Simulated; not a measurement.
# CsCdF₃: what the fields show

Input file:

```
crystal:
  lattice:
    - [4.48681068, 0.0, 0.0]
    - [0.0, 4.48681068, 0.0]
    - [0.0, 0.0, 4.48681068]
  atoms:
    - { symbol: Cs, position: [0.0, 0.0, 0.0] }
    - { symbol: Cd, position: [0.5, 0.5, 0.5] }
    - { symbol: F, position: [0.5, 0.5, 0.0] }
    - { symbol: F, position: [0.5, 0.0, 0.5] }
    - { symbol: F, position: [0.0, 0.5, 0.5] }
hamiltonian:
  xc: pbesol
  pseudopotentials: { kind: paw }
kpoints:
  mp_grid: { grid: [6, 6, 6] }
  band_path:
    path:
      - [[0.0, 0.0, 0.0], [0.0, 0.5, 0.0], [0.5, 0.5, 0.0], [0.0, 0.0, 0.0], [0.5, 0.5, 0.5], [0.0, 0.5, 0.0]]
      - [[0.5, 0.5, 0.0], [0.5, 0.5, 0.5]]
    npoints: 14
scf:
  occupations: { method: fermi_dirac, width: 0.05 }
  n_extra_bands: 12
output:
  forces: true
  stress: true
  eigenvalues: true
  fatbands: false
  write_density: true
  write_potential: true
  elf: true
  volumetric_format: npy
```

Run with:

```sh
dft run input.yaml --threads 2 --pin off --max-ram 5632MiB --backend cpu --events-out ev --progress --plain --runs-dir out
```

Below, planes, directions and counts refer to the conventional cell (a = 4.49 Å, b = 4.49 Å, c = 4.49 Å, α = 90.00°, β = 90.00°, γ = 90.00°).

Space group Pm-3m; a cell that goes back to a database of computed crystals (as listed there, or changed since), not necessarily the ambient phase.

All numbers below come from Kohn-Sham DFT of a periodic cell, PBEsol, built-in PAW.

In a PAW calculation such maps are meaningful between the atoms, not at the nuclei.

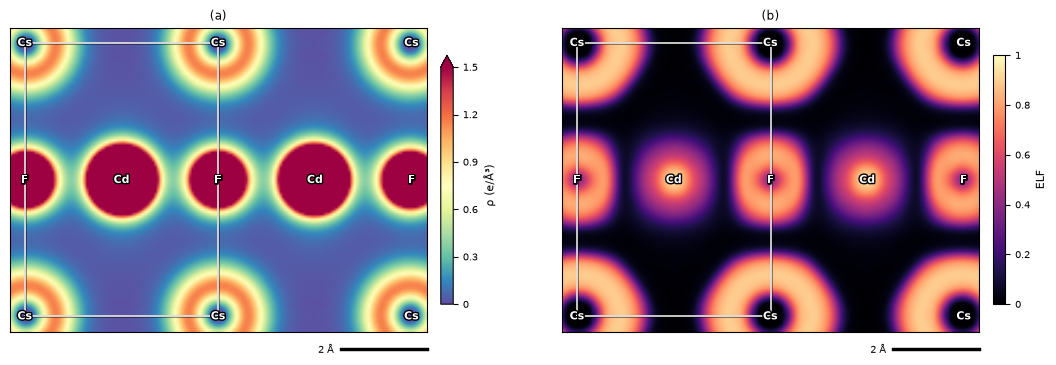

Figure 1. (a) valence pseudo-density; (b) ELF on the (011̄) plane of the conventional cell.

**What do the fields say about this system?**

The plane passes through Cs, Cd and F nuclei. Cd–F (2.24 Å): ρ is about 0.41 e/Å³ halfway; the ELF is about 0.10 at the midpoint (no localised pair shows between them). Cs–F (3.17 Å): ρ at the midpoint is about 0.1 e/Å³, with its minimum of 0.08 e/Å³ about 1.7 Å from Cs; the ELF is about 0.10 at the midpoint; a closed-shell, largely ionic contact. Between the atoms the lowest density in this plane is 0.01 e/Å³. The features right at Cs and Cd lie inside the PAW spheres, where the map follows smoothed inner orbitals and isn't to be read closely.

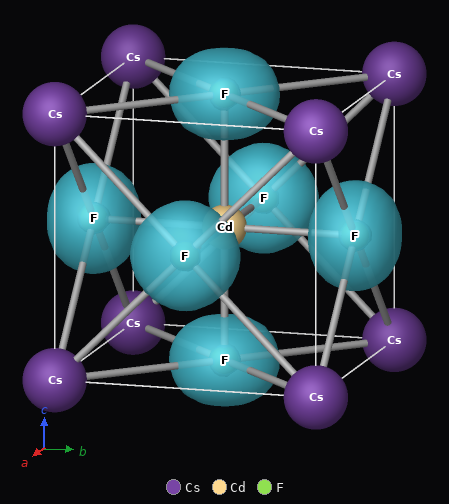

Figure 2. Isosurface of the electron localisation function at 0.65 (cyan), seen slightly off an axis. Core shells and regions of very low density are left out. Sticks mark near contacts.

**Where are the electrons localised?**

The ELF exceeds this value in three regions wrapped around F (the valence shell of each), counted in one cell of 5 atoms. Regions shared between cells count once.

**Does the calculation make it a metal, or give it a gap?**

It is gapped, with a Kohn–Sham gap of 3.2 eV at the computed k-points, an upper bound to the gap of this method.

Run time: the PBEsol band structure behind this (5 atoms in its input) needed 7.3 s of wall time on 2 threads of Arm Neoverse V1, with a peak memory of 0.43 GiB. The host was shared, so the time is rough. The program was a development build.
